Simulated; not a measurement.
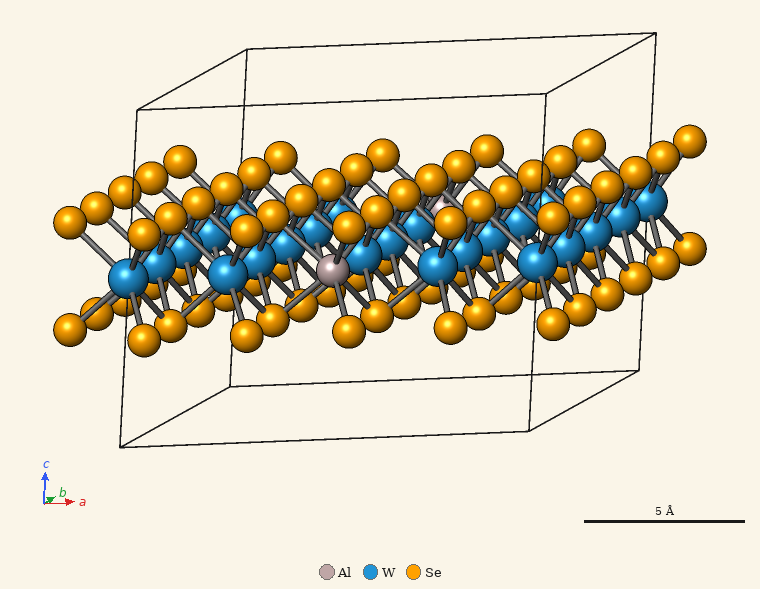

Figure 1. The structure as given in the input (ball-and-stick view of the cell of the calculation, with the vacuum cut short, seen slightly off an axis; bonded neighbours outside the cell are drawn too). Near neighbours in the crystal (not all of them lie inside the picture): Al has 6 Se at 2.56 Å; W has 6 Se at 2.52 to 2.56 Å; Se has 3 W at 2.52 to 2.55 Å; Se has 1 Al at 2.56 Å and 2 W at 2.56 Å.

**AlW₁₅Se₃₂: single-point calculation (part 1 of 2)**

- system: AlW₁₅Se₃₂ (defect cell, 48 atoms in the cell)
- method: DFT PBE, scalar-relativistic, plane waves, PAW, spin-polarised

The structure derives from a Materials Project entry.

### Log
```
Engine: dft, aarch64-unknown-linux-gnu
Pseudopotentials: kind: paw
Pseudopotential: Al, paw, valence charge 3, recommended cutoff 420 eV (normal), Al.paw
Pseudopotential: W, paw, valence charge 14, recommended cutoff 420 eV (normal), W.paw
Pseudopotential: Se, paw, valence charge 16, recommended cutoff 420 eV (normal), Se.paw
Functional definition: PBE
  parameter kappa = 0.804
  parameter beta = 0.06672455060314922
  exchange = pbe_x(kappa = kappa, mu = beta*pi^2/3)
  correlation = pbe_c(beta = beta)
Crystal: 48 atoms, lattice volume = 2541.052 Å³
Basis set: ecut = 420 eV, 49711 PW (Γ), exchange–correlation on 180×180×240 points (8 copies of the dense FFT grid, shifted against one another)
Bands: 437, of which v1, the nominal top of the filled ones, is band 363 counted from 1 (362 counted from 0)
Symmetry: 1 space group operations
Space group: P1 (ITA 1), of the structure as read, at distance tolerance 1.4e-4 Å
Magnetic group: BNS 1.1 (UNI 1), of the structure as read, at distance tolerance 1.4e-4 Å
k-points: 1
Non-local potential: Al, projectors of the file, l = 0: 2, l = 1: 2, l = 2: 1
Non-local potential: W, projectors of the file, l = 0: 3, l = 1: 2, l = 2: 2, l = 3: 1
Non-local potential: Se, projectors of the file, l = 0: 2, l = 1: 2, l = 2: 3, l = 3: 1
PAW form: soft (Blöchl's): semilocal exchange-correlation on the pseudo side does not see the compensation charge
PAW one-centre angular grid: Al, 110 points (default); XC on 64 Gauss nodes
PAW one-centre angular grid: W, 590 points (default); XC on 64 Gauss nodes
PAW one-centre angular grid: Se, 590 points (default); XC on 64 Gauss nodes
Initial density: superposition of atomic densities (neutral atoms: chi_scale 0, normalization atom)
Starting moments: Σ|m| = 2.84 μB on 13 of 48 sites
Initial wavefunctions: pseudopotential atomic-orbital guess
Functional: x = pbe(κ = 0.804, μ = 0.2195149727645171), c = pbe(β = 0.06672455060314922)
iter 1 solved again at ethr=2.30e-3 eV; its pass at ethr=3.10e-3 eV (dr2=1.67e1 eV) is discarded
SCF iter   1: F=—  HF=-331345.526043 eV  |F-HF|=—  |Δ(HF+E_count)|=         —  Δρ=1.08e-2 (↑1.02e-2 ↓1.08e-2)  dr2=1.67e1  dr2_m=1.11e-1  M=2.905 μB ∫|m|=3.028 μB  β_m=0.30  ethr=2.30e-3  ⟨swp⟩=4.0  Hψ=4407  notcnv=0
Mixer restart at iter 1: flushing history
preconditioner: auto → Resta (q_TF=auto, 2.214 Å⁻¹)  ε∞=3.0  [insulator: Δε(μ)=0.129 eV  Ē_g=8.824 eV  σ=0.050 eV  W_gap=0.93  n_scr=456 (ndim 8)  ℏωp=12.4 eV  f_vac=0.592  D(μ)=6.08/eV (n_scr^D=12)  ε∞_Penn≈3.0  vacuum switching on, ρ_ref=5.6e-3 e/Å³]
spin=Collinear: Resta preconditioning applied to the charge; magnetization (m = ρ↑ − ρ↓) channel mixes plain (no charge-response kernel on spin).
SCF iter   2: F=—  HF=-331344.166576 eV  |F-HF|=—  |Δ(HF+E_count)|=    1.36e0  Δρ=7.76e-3 (↑7.23e-3 ↓7.76e-3)  dr2=6.77e0  dr2_m=6.66e-2  M=2.965 μB ∫|m|=3.133 μB  β_m=0.55  ethr=2.30e-3  ⟨swp⟩=2.0  Hψ=1020  notcnv=0
SCF iter   3: F=—  HF=-331345.353961 eV  |F-HF|=—  |Δ(HF+E_count)|=    1.19e0  Δρ=3.05e-3 (↑2.85e-3 ↓3.05e-3)  dr2=3.08e0  dr2_m=9.73e-3  M=3.000 μB ∫|m|=3.324 μB  β_m=0.49  ethr=9.34e-4  ⟨swp⟩=3.5  Hψ=1998  notcnv=0  defer=68
SCF iter   4: F=—  HF=-331345.125671 eV  |F-HF|=—  |Δ(HF+E_count)|=   2.28e-1  Δρ=1.33e-3 (↑1.28e-3 ↓1.33e-3)  dr2=3.19e-1  dr2_m=2.66e-3  M=3.000 μB ∫|m|=3.356 μB  β_m=0.55  ethr=4.25e-4  ⟨swp⟩=2.5  Hψ=1110  notcnv=0  defer=125
SCF iter   5: F=—  HF=-331345.146844 eV  |F-HF|=—  |Δ(HF+E_count)|=   2.12e-2  Δρ=5.24e-4 (↑5.03e-4 ↓5.24e-4)  dr2=6.46e-2  dr2_m=4.78e-4  M=3.000 μB ∫|m|=3.398 μB  β_m=0.52  ethr=4.40e-5  ⟨swp⟩=2.0  Hψ=1248  notcnv=0  defer=128
SCF iter   6: F=—  HF=-331345.141710 eV  |F-HF|=—  |Δ(HF+E_count)|=   5.13e-3  Δρ=2.75e-4 (↑2.68e-4 ↓2.75e-4)  dr2=1.78e-2  dr2_m=6.51e-5  M=3.000 μB ∫|m|=3.417 μB  β_m=0.50  ethr=8.90e-6  ⟨swp⟩=2.0  Hψ=1156  notcnv=0  defer=128
SCF iter   7: F=—  HF=-331345.144339 eV  |F-HF|=—  |Δ(HF+E_count)|=   2.63e-3  Δρ=1.54e-4 (↑1.48e-4 ↓1.54e-4)  dr2=3.85e-3  dr2_m=2.20e-5  M=3.000 μB ∫|m|=3.422 μB  β_m=0.53  ethr=2.46e-6  ⟨swp⟩=2.0  Hψ=1114  notcnv=0  defer=128
SCF iter   8: F=—  HF=-331345.146832 eV  |F-HF|=—  |Δ(HF+E_count)|=   2.49e-3  Δρ=6.06e-5 (↑5.87e-5 ↓6.06e-5)  dr2=6.38e-4  dr2_m=5.16e-6  M=3.000 μB ∫|m|=3.426 μB  β_m=0.56  ethr=5.32e-7  ⟨swp⟩=2.0  Hψ=1082  notcnv=0  defer=128
SCF iter   9: F=—  HF=-331345.147188 eV  |F-HF|=—  |Δ(HF+E_count)|=   3.56e-4  Δρ=3.82e-5 (↑3.82e-5 ↓3.62e-5)  dr2=6.08e-4  dr2_m=6.30e-7  M=3.000 μB ∫|m|=3.428 μB  β_m=0.47  ethr=8.80e-8  ⟨swp⟩=2.0  Hψ=1119  notcnv=0  defer=128
SCF iter  10: F=—  HF=-331345.147140 eV  |F-HF|=—  |Δ(HF+E_count)|=   4.76e-5  Δρ=1.42e-5 (↑1.30e-5 ↓1.42e-5)  dr2=4.56e-5  dr2_m=1.57e-7  M=3.000 μB ∫|m|=3.429 μB  β_m=0.50  ethr=8.39e-8  ⟨swp⟩=2.0  Hψ=1023  notcnv=0  defer=128
SCF iter  11: F=—  HF=-331345.147153 eV  |F-HF|=—  |Δ(HF+E_count)|=   1.29e-5  Δρ=6.44e-6 (↑6.32e-6 ↓6.44e-6)  dr2=5.25e-6  dr2_m=5.02e-8  M=3.000 μB ∫|m|=3.430 μB  β_m=0.67  ethr=6.29e-9  ⟨swp⟩=2.0  Hψ=1159  notcnv=0  defer=128
SCF iter  12: F=—  HF=-331345.147162 eV  |F-HF|=—  |Δ(HF+E_count)|=   8.78e-6  Δρ=2.21e-6 (↑2.02e-6 ↓2.21e-6)  dr2=9.58e-7  dr2_m=8.97e-9  M=3.000 μB ∫|m|=3.430 μB  β_m=0.68  ethr=7.24e-10  ⟨swp⟩=2.0  Hψ=1147  notcnv=0  defer=128
SCF iter  13: F=—  HF=-331345.147162 eV  |F-HF|=—  |Δ(HF+E_count)|=   4.07e-7  Δρ=1.27e-6 (↑1.27e-6 ↓1.12e-6)  dr2=5.30e-7  dr2_m=2.05e-9  M=3.000 μB ∫|m|=3.430 μB  β_m=0.60  ethr=1.32e-10  ⟨swp⟩=2.0  Hψ=1462  notcnv=0  defer=128
SCF iter  14: F=—  HF=-331345.147162 eV  |F-HF|=—  |Δ(HF+E_count)|=   3.61e-9  Δρ=6.31e-7 (↑5.41e-7 ↓6.31e-7)  dr2=1.09e-7  dr2_m=7.25e-10  M=3.000 μB ∫|m|=3.430 μB  β_m=0.54  ethr=7.31e-11  ⟨swp⟩=2.0  Hψ=1082  notcnv=0  defer=128
SCF iter  15: F=-331345.147162 eV  HF=-331345.147162 eV  |F-HF|=2.64e-8  |Δ(HF+E_count)|=   2.08e-8  Δρ=4.22e-7 (↑3.23e-7 ↓4.22e-7)  dr2=4.02e-8  dr2_m=3.40e-10  M=3.000 μB ∫|m|=3.430 μB  ethr=1.38e-11  ⟨swp⟩=14.0  Hψ=3861  notcnv=0
SCF 1 converged in 15 iterations: F = -331345.147162 eV  dr2 = 4.02e-8
  greatest PAW one-centre occupation: 1.000 electrons in one spin orbital (limit 2), on the Se atom at site 24 (counted from 0), in its partial waves of l = 2
```

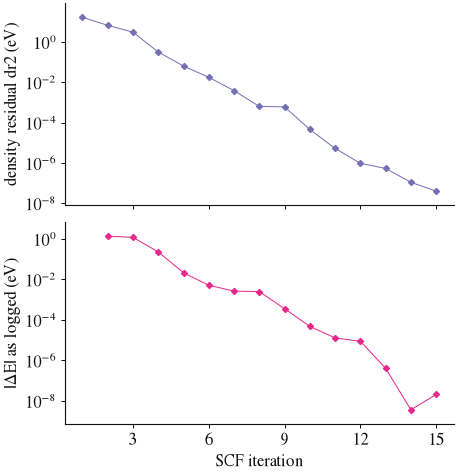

Figure 2. Convergence of the self-consistent field: density residual dr2 and size of the energy change against the SCF iteration. The residual falls at every step.

```
SCF converged after 15 iterations
Magnetization: 3.0000 μB (364.0000 up, 361.0000 down)
Absolute magnetization: 3.4359 μB (∫|ρ↑−ρ↓|, with the PAW one-centre terms)
Spin contamination: 0.0192 ħ² per cell (⟨S²⟩ above its minimum at these occupations)
Per-site moments (μB) at R_I (Å): [(0.023990235519054024, 1.0543758324236476), (0.24405282930749178, 1.0389572873871553), (0.24396135176726202, 1.0389684388970057), (-0.0008599536945400636, 1.049402420313319), (0.010665172401936093, 1.0497365596948447), (-0.0008664862256574915, 1.0493810770294973), (0.017086317316193537, 1.0498610094840901), (0.24395558837579803, 1.0390173894220667), (0.24416578122992916, 1.0389381477153443), (0.01710044412801045, 1.0498786331733216), (-0.0008723879299579911, 1.0493894265990897), (0.24398811878894694, 1.0390108704069532), (0.01069242598906422, 1.049760871718903), (0.010697318673138341, 1.0498288655280372), (0.243826252252094, 1.0390641117118482), (0.01708320137925866, 1.0498803481999783), (0.0007733896617513447, 1.0389684388970057), (0.027286392751596195, 1.054510984437031), (0.004154433371714749, 1.0509325235735016), (0.009697112287866929, 1.0498786331733216), (0.027278271488741335, 1.054458403345237), (0.0007599121528341856, 1.0391453002979856), (-0.001978885929811551, 1.0497365596948447), (0.000768605036676216, 1.0391430184131032), (0.004213890735823308, 1.0509638274555089), (0.0007749491345408404, 1.039055132332075), (0.0007662370945573269, 1.0389381477153443), (0.009703921722473287, 1.0499127915653634), (0.009718481309365186, 1.0498667529347896), (0.004180346564755512, 1.0509504188135563), (0.0007599876756107468, 1.0390108704069532), (0.02729393047860047, 1.0543758324236476), (0.0007798087973842516, 1.03905613544554), (0.027332718210771465, 1.0544711435672809), (0.004152601331311938, 1.0509090462858566), (0.009698349592291744, 1.0498895804562054), (0.027424652525909986, 1.0548843230480065), (0.0007621064399835918, 1.0389572873871553), (-0.0019796850078566105, 1.0497976610134132), (0.0007639564391535461, 1.0390641117118482), (0.00420989299343797, 1.0510283437450594), (0.0007692475002825432, 1.0390173894220667), (0.0007691844553073283, 1.039082274370436), (0.009697877900601374, 1.0498985993229724), (0.009718471522076189, 1.0498610094840901), (0.0041867034306216225, 1.050969808367922), (0.0007712867166679367, 1.0390381001417777), (0.027445244904621528, 1.0545199837145103)]
Free energy (F): -331345.147162 eV
Harris-Foulkes:  -331345.147162 eV  (|F-HF|=2.64e-8)
Internal energy: -331345.147158 eV  (E = F + TS)
E sigma→0 (E₀):  -331345.147160 eV
Entropy (-TS):   -0.000004 eV (-0.000 meV/atom)
Fermi energy:    1.872555 eV
--- Per-component energies (eV) ---
  E_band       = -21194.776699
  E_kinetic    = 10583.008817
  E_local      = -495959.900041  (includes V_loc(G=0)·N_el)
  E_nonlocal   = -19029.603424
  E_hartree    = 242429.839777
  E_xc         = -7385.336438
  E_vxc        = -6762.066797  (∫ρ·V_xc dr)
  E_paw        = -190073.205385  (= ΣΔE_a)
  E_vpaw       = 5114.154068  (= ΣTr[D̂ρ^β])
  E_aug_tail   = -0.019877  (compensation charges beyond the density's cutoff)
  E_ewald      = 128090.069413
  E_smearing   = -0.000004  (= −TS)
  E_closure    = 0.000000  (closes the sum)
  Σ components = -331345.147162   (vs F -331345.147162, Δ=0.00e0)
--- Forces (eV/Å), atoms counted from 1 ---
  atom   1  Al     0.00058186     0.00261418    -0.00132575
  atom   2  W      0.00340167     0.00043915     0.00534544
  atom   3  W      0.01139374     0.00101911    -0.00481274
  atom   4  W      0.00731523     0.00344470    -0.00157785
  atom   5  W     -0.01869242     0.00332814    -0.00259835
  atom   6  W      0.00050056    -0.00724162     0.00080388
  atom   7  W     -0.00740997    -0.00040673    -0.00029320
  atom   8  W      0.00453278     0.00849935     0.00059105
  atom   9  W     -0.00095477    -0.00179502    -0.00649967
  atom  10  W      0.00688969     0.00293718    -0.00018052
  atom  11  W     -0.00360448     0.00369644     0.00005095
  atom  12  W     -0.00160016    -0.00115613    -0.00055659
  atom  13  W     -0.00175681    -0.01789525    -0.00169023
  atom  14  W      0.00818005     0.00889864     0.00315896
  atom  15  W      0.00047828    -0.00753075     0.00445108
  atom  16  W     -0.00270552    -0.00525539    -0.00086955
  atom  17  Se    -0.00180120     0.00319764     0.00434126
  atom  18  Se    -0.00106673    -0.00046990     0.00305938
  atom  19  Se    -0.00361114     0.00116384    -0.00138313
  atom  20  Se     0.00096315    -0.00174095    -0.00107316
  atom  21  Se    -0.00106612     0.00074733     0.00390194
  atom  22  Se     0.00149590    -0.00034976    -0.00096897
  atom  23  Se     0.00170667     0.00048651    -0.00550767
  atom  24  Se     0.00011365     0.00203150     0.00056165
  atom  25  Se     0.00079257    -0.00052636    -0.00380105
  atom  26  Se     0.00034140    -0.00199407     0.00135622
  atom  27  Se     0.00330196     0.00092858     0.00306464
  atom  28  Se    -0.00112417     0.00238809    -0.00185537
  atom  29  Se    -0.00192426    -0.00012408    -0.00106082
  atom  30  Se     0.00057816     0.00185051    -0.00222485
  atom  31  Se     0.00001615    -0.00216877     0.00256181
  atom  32  Se    -0.00160313    -0.00052095     0.00050128
  atom  33  Se    -0.00132171     0.00210857    -0.00068057
  atom  34  Se     0.00307367     0.00061688    -0.00026656
  atom  35  Se    -0.00183188    -0.00249879     0.00179215
  atom  36  Se     0.00107607    -0.00242349     0.00201240
  atom  37  Se    -0.00783118    -0.00027877    -0.00187622
  atom  38  Se     0.00125634     0.00120725    -0.00336383
  atom  39  Se     0.00030488     0.00117740     0.00660979
  atom  40  Se    -0.00016212     0.00212503    -0.00375978
  atom  41  Se     0.00084821     0.00114036     0.00519318
  atom  42  Se     0.00071922    -0.00131067    -0.00206798
  atom  43  Se     0.00173390     0.00102526    -0.00004089
  atom  44  Se     0.00012050     0.00271578     0.00166907
  atom  45  Se    -0.00168212    -0.00025407     0.00225512
  atom  46  Se    -0.00144146     0.00139151     0.00268820
  atom  47  Se    -0.00003925    -0.00259425    -0.00218114
  atom  48  Se     0.00151662    -0.00264237    -0.00346833
  max |Σ_I F_I| component: 1.53e-5 eV/Å
--- Band table (eV) ---
```

Cost: the run behind this (48 atoms in its input) needed 3.6 min (wall time) on 8 threads of Arm Neoverse N1, with a peak memory of 5.7 GiB. Command: `dft run input.yaml --threads 8 --pin off --max-ram 16384MiB --backend cpu --events-out ev --progress --plain --runs-dir out`. The host was shared with other jobs. The program was a development build.
